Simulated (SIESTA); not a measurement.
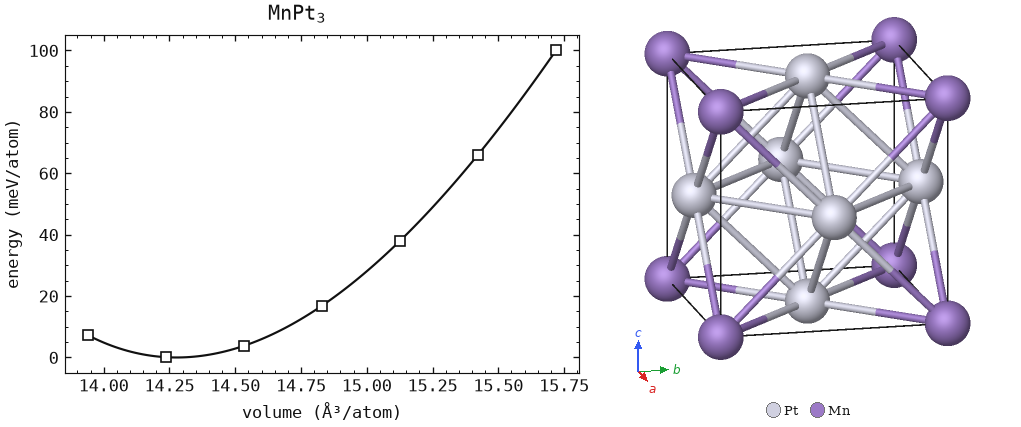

The picture above shows the energy against volume for MnPt₃, space group Pm-3m (No. 221). The conventional cell is drawn beside the plot.

Cell as given: a = 3.900 Å, b = 3.900 Å, c = 3.900 Å, α = 90.00°, β = 90.00°, γ = 90.00°; 4 atoms.

Computed with SIESTA 5.4.2: DFT in numerical atomic orbitals with pseudopotentials, collinear spins; energies at scaled volumes of the given cell, shape and fractions fixed, counted from the fit's minimum, third-order Birch-Murnaghan fit. Level: LDA, collinear spin.

- k mesh: 5×5×5
- occupations: Fermi–Dirac
- smearing width: 0.05 eV
- potentials: PseudoDojo 0.4 standard, converted to PSML, two zetas on semicore shells
- program settings: basis DZP, mesh cutoff 800 Ry

Q: What equilibrium volume and bulk modulus follow from the curve?

A: A third-order Birch–Murnaghan fit gives V0 = 14.28 Å³/atom, B0 = 276 GPa and B′ = 6.1.

Note: mulliken charges of long orbitals; short basis over semicore shells; spin-orbit coupling left out, heavy elements.

Run time: a run of the LDA equation of state behind this (4 atoms in its input) took 18 min (wall time) on one thread of Arm Neoverse V2. The host was shared with other jobs, which can slow a run.
